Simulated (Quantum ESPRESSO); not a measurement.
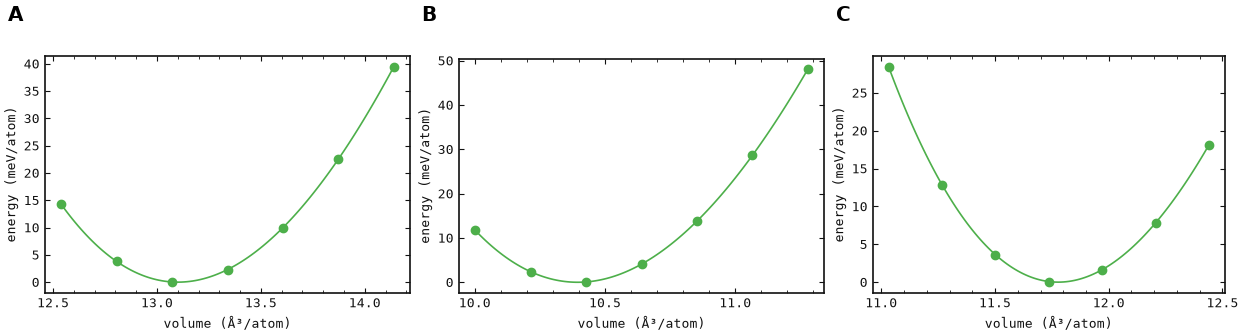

Each panel shows the energy against volume for one of these solids: AlNi, Cmmm (No. 65); Co, P6_3/mmc (No. 194); TiNi, Pm-3m (No. 221).

Computed with Quantum ESPRESSO 7.5: plane-wave DFT, collinear spins; energies at scaled volumes of the given cell, shape and fractions fixed, counted from the fit's minimum, third-order Birch-Murnaghan fit. Level: PBEsol, collinear spin.

Match the panels to the solids.

Answer. A is TiNi (energy from 0.04 meV/atom to 39.46 meV/atom, V0 13.1 Å³/atom, B0 176 GPa); B is Co (energy from 0.07 meV/atom to 48.05 meV/atom, V0 10.39 Å³/atom, B0 236 GPa); C is AlNi (energy from 0.08 meV/atom to 28.46 meV/atom, V0 11.78 Å³/atom, B0 172 GPa).

For AlNi, limits of the calculation: the atomic fractions, and in a volume scan the shape, are frozen while scaling, which makes layered, chain and framework solids too stiff.

For Co, limits of the calculation: the atomic fractions, and in a volume scan the shape, are frozen while scaling, which makes layered, chain and framework solids too stiff.

Run times: 3 timed runs behind this (PBEsol equation of state; inputs of 2 atoms) needed 2.8 to 5.8 min of wall time each, on 2 MPI ranks of Arm Neoverse V2. Launch command: `OMP_NUM_THREADS=1 mpirun -n 2 pw.x -nk 2 -in pw.in > pw.out`. The hosts were shared with other jobs, which can slow a run.
